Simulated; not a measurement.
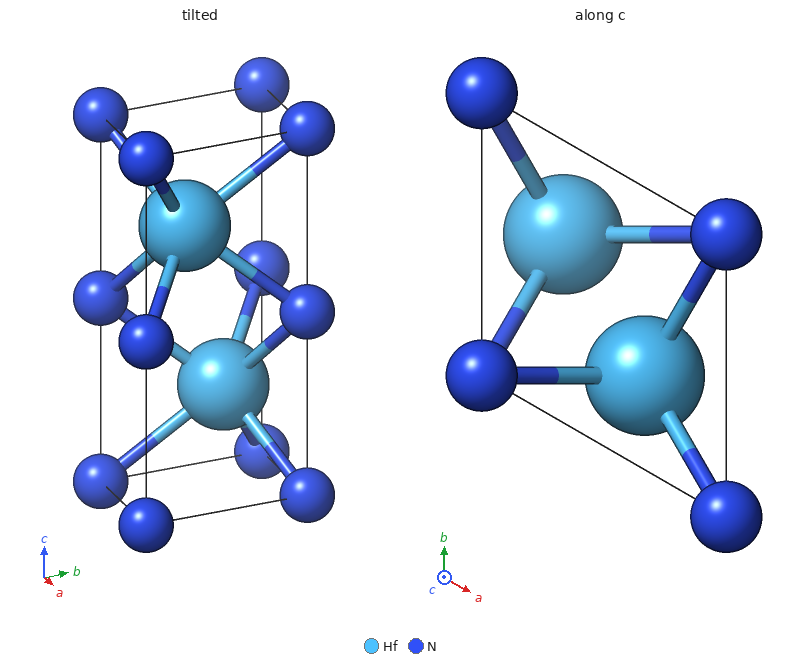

Ball-and-stick model, viewed slightly off an axis and along the c axis. The conventional unit cell is drawn as a box. Cell: a = 3.16 Å, b = 3.16 Å, c = 5.45 Å, α = 90.00°, β = 90.00°, γ = 120.00°.

Origin of the cell: a structure listed in the Materials Project. Earlier steps of the study may have refined or changed the cell and positions. A calculation with the program used it as input.

What is this?

The solid is HfN. The structure has P6_3/mmc (No. 194) symmetry and a primitive hexagonal lattice. Among the common structure types it is anti-NiAs type. It has 4 atoms to the cell (2 Hf, 2 N). The numbers of neighbours within bonding distance are Hf 12 and N 6. Some metal-metal contacts may not be counted.

Method used: DFT PBE, scalar-relativistic, plane waves, PAW. It ran with E_cut = 420 eV, an 18×18×8 mesh of k-points, Gaussian smearing of 0.1 eV, no spin polarisation.

What is the band gap, if any?

No gap: in this calculation bands cross the Fermi level.

What does a Bader analysis give?

Hf +1.85 e; N -1.85 e.

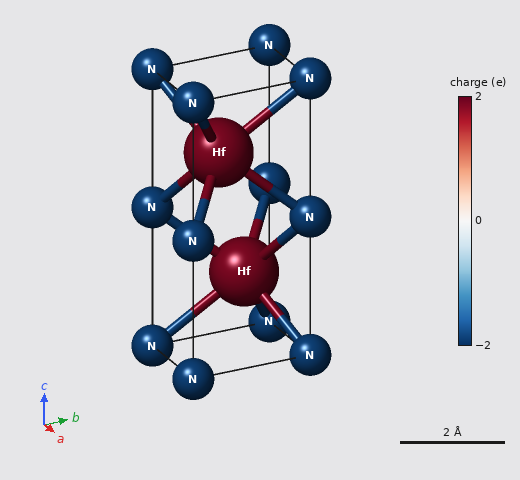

The atoms coloured by those charges. The run's cell of 4 atoms is drawn.

Does this geometry sit at a stationary point of the energy?

Yes. All forces vanish to within 0.01 eV/Å. The pressure is 0.0 GPa, close to zero.

The PBE single point behind this (4 atoms in its input) needed 71 s of wall time on one thread of Arm Neoverse V2, with a peak memory of 0.76 GiB. Launch command: `dft run input.yaml --threads 1 --pin off --max-ram 2560MiB --backend cpu --events-out ev --progress --plain --runs-dir out`. The host was shared, so the time is rough. The program was a development build.
